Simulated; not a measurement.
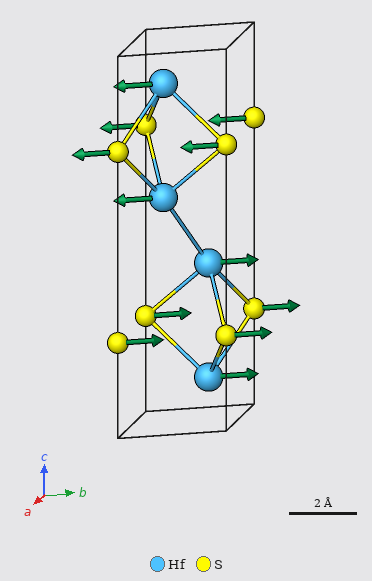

The lowest optical mode of solid Hf₂S, space group P6₃/mmc (No. 194), at the zone centre. Displacements are drawn as green arrows; their common scale and sign are arbitrary. The picture is a ball-and-stick view of the cell of the calculation, seen slightly off an axis.

Theory: DFT PBE, scalar-relativistic, plane waves, PAW. Settings: plane-wave cutoff 420 eV; k-point mesh 12 × 12 × 4; occupations fermi dirac; smearing width 0.15 eV; no spin polarisation.

The frequencies depend somewhat on the k-mesh and the smearing.

Is this crystal at a minimum with respect to the drawn distortion?

Yes: this softest mode has a real frequency, and so have all others here. That speaks for this wave vector alone: the rest of the zone isn't judged here. This is the E₂g mode (doubly degenerate; one member of the set is drawn) at 75 cm⁻¹, the lowest optical level, Raman-active by symmetry. All motion is along b; atoms of one kind move against one another, with no net shift of any sublattice; the kinetic energy is shared as Hf 92 %, S 8 %.

The PBE phonon run behind this took 29 min of wall time on one thread of Intel Xeon Platinum 8259CL (Skylake/Cascade Lake), with a peak memory of 1.7 GiB. Command: `dft run input.yaml --threads 1 --pin off --max-ram 2560MiB --backend cpu --events-out ev --progress --plain --runs-dir out`. The host was shared with other jobs. The program was a development build.
